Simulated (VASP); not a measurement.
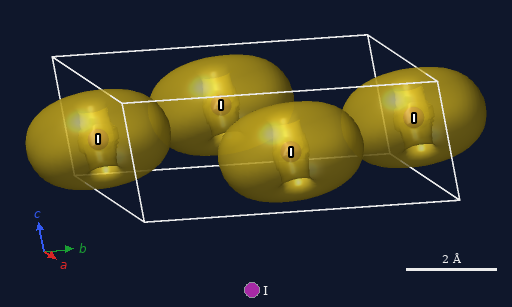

Figure. I. Isosurface of the ELF at 0.75 (yellow), seen slightly off an axis. Only the valence region is drawn (cores and ρ < 0.01 e/Å³ removed).

Space group C2/m; a cell that goes back to a database of computed crystals (as listed there, or changed since), not necessarily the ambient phase; computed pressure about 2 GPa in this cell.

Method: VASP, Kohn-Sham DFT of a periodic cell, RPBE, VASP PAW PBE potentials, recommended.

In a PAW calculation such maps are meaningful between the atoms, not at the nuclei.

```cif
data_structure
_symmetry_space_group_name_H-M 'P 1'
_symmetry_Int_Tables_number 1
_cell_length_a 5.0767
_cell_length_b 7.4132
_cell_length_c 2.8804
_cell_angle_alpha 90.000
_cell_angle_beta 124.244
_cell_angle_gamma 90.000
_cell_volume 89.61
loop_
_atom_site_label
_atom_site_type_symbol
_atom_site_fract_x
_atom_site_fract_y
_atom_site_fract_z
_atom_site_occupancy
I1 I 0.00000 0.50000 0.50000 1
I2 I 0.50000 0.00000 0.50000 1
```

Question: Describe the localisation domains.

Answer: The ELF exceeds this value in two regions wrapped around I (the valence shell of each), counted in one cell of 2 atoms. Regions shared between cells count once.

Values along some short contacts:
I–I (2.88 Å): the ELF is about 0.50 at the midpoint.

Run time: the RPBE single point behind this needed 36 s of wall time on one MPI rank of AMD EPYC 9R45 (Zen 5). Launch command: `mpirun -np 1 vasp_std > vasp.out`. The host was shared with other jobs.
